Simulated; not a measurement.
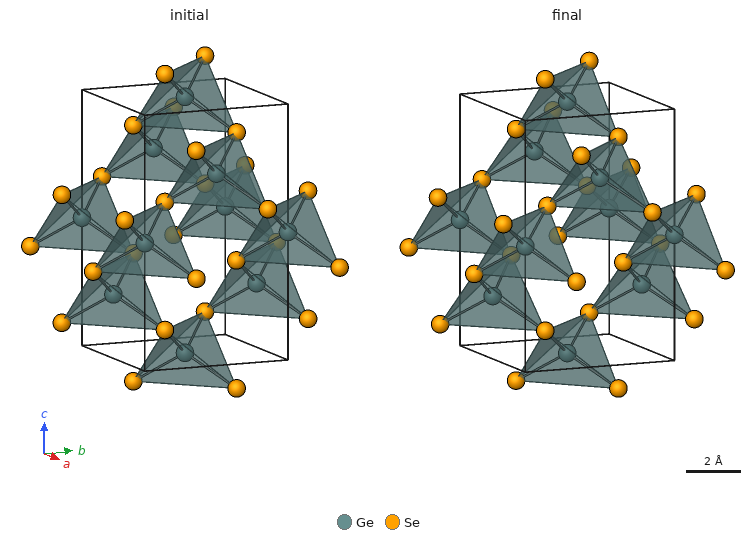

The structure of a crystal of GeSe2 (set up in I-42d) before (left) and after (right) a relaxation, at one scale.

Style: polyhedral. Shown: the conventional cell (2 times the calculation's cell), slightly off an axis. Lengths and directions refer to the drawn axes.

Case: relaxed at -1 GPa.

Theory: DFT PBEsol, scalar-relativistic, plane waves, PAW. Set-up: plane-wave cutoff 420 eV; k-point mesh 8 × 8 × 8; occupations gaussian; smearing width 0.02 eV; target pressure -1 GPa; no spin polarisation; cell and atoms relaxed; force threshold 0.008 eV/Å; at most 50 steps.

What changed between the two?

After 4 accepted moves (5 points after the start) the energy has risen by 36.6 meV per cell of the calculation. With the target pressure of -1 GPa, the enthalpy E + pV changes by −29.8 meV per cell of the calculation. The largest force component goes from 0.087 to 0.005 eV/Å. The pressure goes from −0.55 to −0.97 GPa. At 1 point the geometry stayed and the basis and grid were re-selected for the new cell (energy shift of 1.4 meV per cell of the calculation at most each time). The largest moves relative to the cell, 0.11 Å, are those of Se atoms. Ge stays in place. The volume changes by +6.6 %, with a = b 5.801 → 6.040 Å (+4.1 %), c 9.652 → 9.485 Å (−1.7 %). Among the angles between lasting bonds that change: Ge–Se–Ge 104.7° → 107.4°. The space group stays I-42d (No. 122).

The run behind this (6 atoms in its input) took 4.5 min of wall time on one thread of Intel Xeon Platinum 8488C (Sapphire Rapids), with a peak memory of 0.84 GiB. Command: `dft run input.yaml --threads 1 --pin off --max-ram 2560MiB --backend cpu --events-out ev --progress --plain --runs-dir out`. The host was shared, so the time is rough. The program was a development build.
